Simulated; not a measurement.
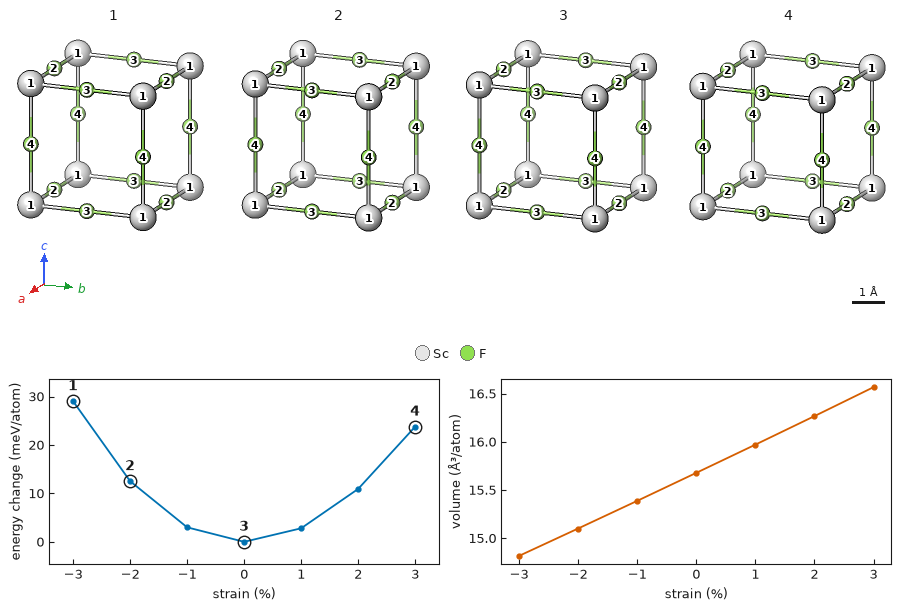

Members of a series of calculations on crystalline ScF$_{3}$ (set up in Pm-3m), marked on the first curve. The picture is a ball-and-stick view of the cell of the calculation, seen slightly off an axis.

Theory: DFT LDA, scalar-relativistic, plane waves, PAW. (plane-wave cutoff 420 eV; k-point mesh 6 × 6 × 6; occupations gaussian; smearing width 0.02 eV; no spin polarisation)

Question: Which kind of strain is it, and how does the structure respond?

Answer: Biaxial strain in the a–b plane, c and atoms relaxed. 1 (strain −3.0 %): energy change 29.0 meV/atom, volume 14.82 Å³ per atom. 2 (strain −2.0 %): energy change 12.5 meV/atom, volume 15.10 Å³ per atom. 3 (strain 0.0 %): energy change 0.0 meV/atom, volume 15.68 Å³ per atom. 4 (strain 3.0 %): energy change 23.8 meV/atom, volume 16.57 Å³ per atom. The rest compares 1 with 4. The volume changes by +11.8 %, with a = b 3.854 → 4.092 Å (+6.2 %), c 3.991 → 3.957 Å (−0.8 %). Among the bonded contacts that change: F–Sc 1.927 → 2.046 Å, F–Sc 1.995 → 1.979 Å.

Wall time of the runs with 4 atoms in the input, where recorded: LDA single point, 1.7 s; LDA cell relaxation (6 runs), 18 to 35 s each. They ran on one thread of Intel Xeon at 2.7 GHz. This isn't a like-for-like benchmark. The hosts were shared with other jobs. The program was a development build.
